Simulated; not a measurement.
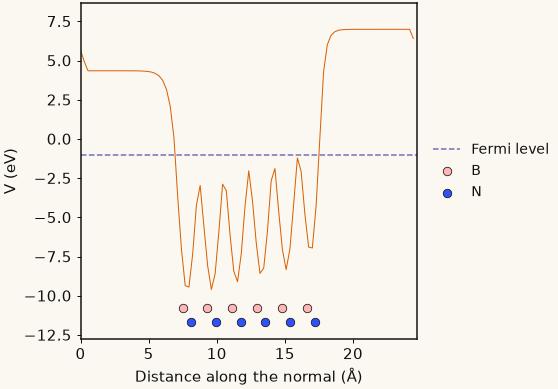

Plane-averaged electrostatic potential energy of an electron across the slab; circles at the bottom mark the heights of the atoms. System: a (011) slab cut from BN (Fmm2), ended by N above and B below, 12 atoms in the cell. Level of theory: DFT PBE+D3(BJ), scalar-relativistic, plane waves, PAW, no spin polarisation, 5×3×1 k mesh, 420 eV cutoff.

The work function is 8.04 eV at the right face and 5.39 eV at the left. The vacuum level is 2.64 eV higher at the right than at the left, so the slab carries a dipole along its normal; the ramp in the vacuum, at or near the edge of the plot, is the dipole correction that keeps each side flat. The outermost atoms are 9.7 Å apart, which leaves 15.0 Å of vacuum in a cell 24.7 Å high.

The atoms aren't at rest in this cell (largest force 2.0 eV/Å), so the relaxed material can differ.

Timing: the PBE+D3(BJ) single point behind this (12 atoms in its input) needed 9.3 s on one thread of Arm Neoverse V2, with a peak memory of 0.37 GiB. The host was shared with other jobs. The program was a development build.
